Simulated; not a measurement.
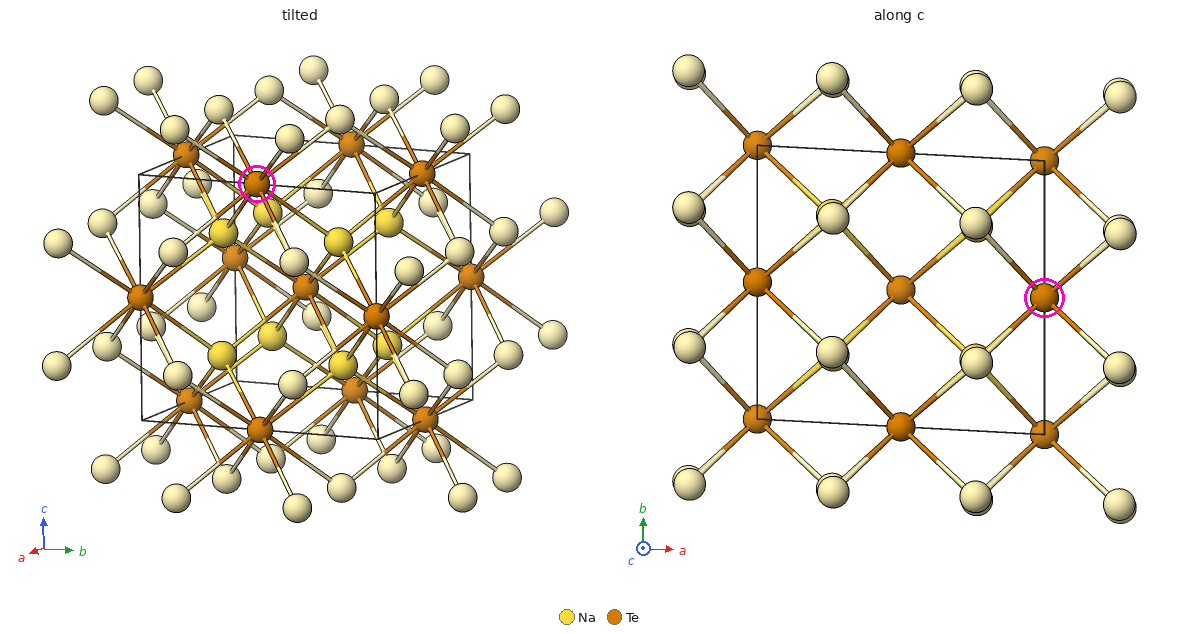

We look at a ball-and-stick model of the crystal slightly off an axis and along the c axis. One drawn cell (a repeat of the simulation cell) is framed, with atoms on its boundary repeated. Bonds that leave the box are completed with the atoms at their other ends, in fainter colours.

Lattice: a = 7.49 Å, b = 7.13 Å, c = 7.20 Å, α = 91.56°, β = 88.02°, γ = 93.15°.

> What is the formula unit?

Na₂Te. The cell holds 8 Na, 4 Te, counting shared atoms by their share.

> Describe the circled atom and its bonds.

It is a tellurium atom, bonded to eight Na in a distorted cubic arrangement at about 3.0 to 3.3 Å.

> Give the coordination environment of Na.

Each Na has four Te in a distorted tetrahedral arrangement at about 3.0 to 3.3 Å.

> Describe the bonded network.

The bonds build a three-dimensional framework.

> Identify the parent structure behind the distortion.

It is a distorted form of a face-centred cubic structure, space group Fm-3m (No. 225) within 0.60 Å: antifluorite.

Starting structure: a structure as deposited in the Crystallography Open Database. The cell was then strained or its atoms displaced on purpose. It was run through an electronic-structure code as a DFT input.

The PBE single point behind this (3 atoms in its input) took 5.3 s on one thread (processor not recorded). The program was a development build.
